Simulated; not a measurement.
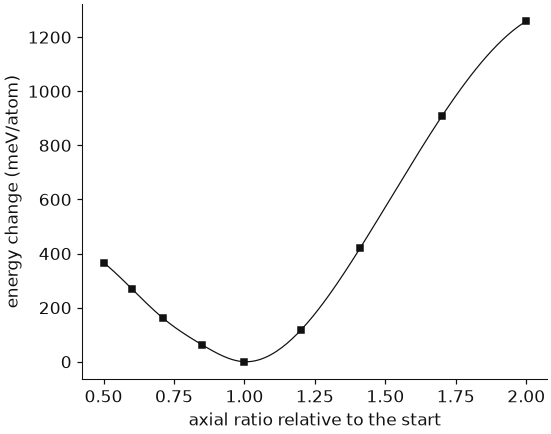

The figure shows the energy change against relative axial ratio for ZrB, space group Fm-3m (No. 225).

Starting cell:
```xyz
2
Lattice="0.0000 2.3250 2.3250 2.3250 0.0000 2.3250 2.3250 2.3250 0.0000" Properties=species:S:1:pos:R:3 pbc="T T T"
Zr    0.0000    0.0000    0.0000
B     2.3250    2.3250    2.3250
```

How it was computed, with an electronic-structure code: deformation of a crystal at fixed volume, lengths along the axis scaled against those across it, fractional coordinates fixed, by plane-wave density functional theory with PAW datasets, free energies less that of the undisturbed cell, pressure positive in compression; scalar-relativistic. Level: PBEsol, no spin polarisation.

wave cutoff 420 eV; k mesh 20×20×20; occupations Gaussian; smearing width 0.15 eV; k shift (0, 0, 0) (mesh steps); start as given; path trigonal; axis direction (0.5774, 0.5774, 0.5774) (Cartesian unit vector).

From this curve and the settings, what does the calculation give for the pressure at the same points?

The pressure goes from 12.5 GPa at relative axial ratio 0.50 to 23.6 GPa at 2.00, not monotonically, with a high of 29.4 GPa at 1.00.

```
axial ratio relative to the start  pressure (GPa)
                             0.50            12.5
                             0.60            17.1
                             0.71            24.9
                             0.85            28.6
                             1.00            29.4
                             1.20            28.6
                             1.41            27.8
                             1.70            27.2
                             2.00            23.6
```

Keep in mind: reference crystal is not relaxed.

Run times: 9 of the runs behind this (PBEsol single point; inputs of 2 atoms) took 4.8 to 15 s of wall time each (median 9.4 s), on one thread of Arm Neoverse V2. Launch command: `dft run input.yaml --threads 1 --pin off --max-ram 2560MiB --backend cpu --events-out ev --progress --plain --runs-dir out`. The hosts were shared, so the times are rough. The program was a development build.
